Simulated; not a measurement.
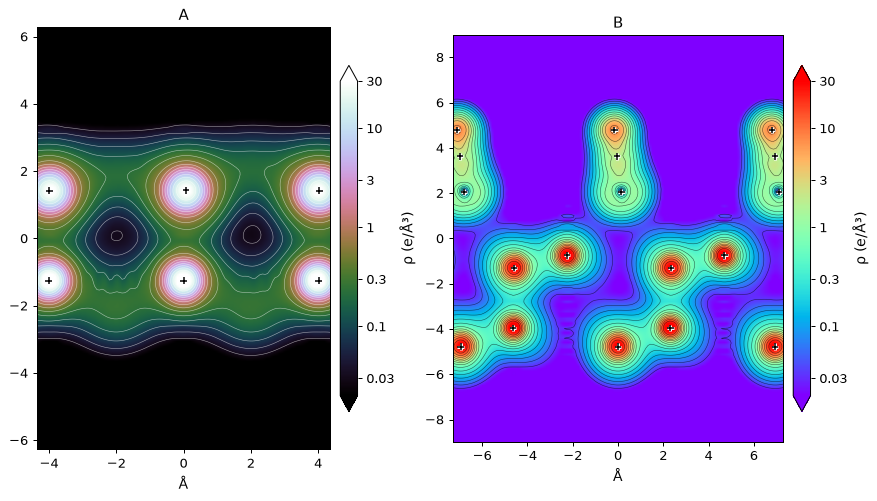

The valence charge density (pseudo) of 2 systems, each on a plane through atoms (crosses mark nuclei in the plane).

Level of theory: DFT PBE+D3(BJ), scalar-relativistic, plane waves, PAW.

System 1: Ga₄As₄CSO (slab), the (110) plane of the calculation cell, a cut from vacuum to vacuum. 

System 2: GaAs (slab), the (100) plane of the calculation cell, a cut from vacuum to vacuum. 

> Which map belongs to which system?

Panel A is system 2, GaAs: the plane holds Ga and As. Ga–As (2.68 Å): ρ at the midpoint is about 0.33 e/Å³, with its minimum of 0.26 e/Å³ about 1.2 Å from Ga. Panel B is system 1, Ga₄As₄CSO: the plane holds As, Ga, O, C and S. C–O (1.17 Å): ρ is about 3.7 e/Å³ halfway.

Time and hardware: of two timed runs behind this, the shorter took 7.5 s of wall time and the longer 93 s, on 4 threads of Intel Xeon Platinum 8488C (Sapphire Rapids). Shared hosts; development build.
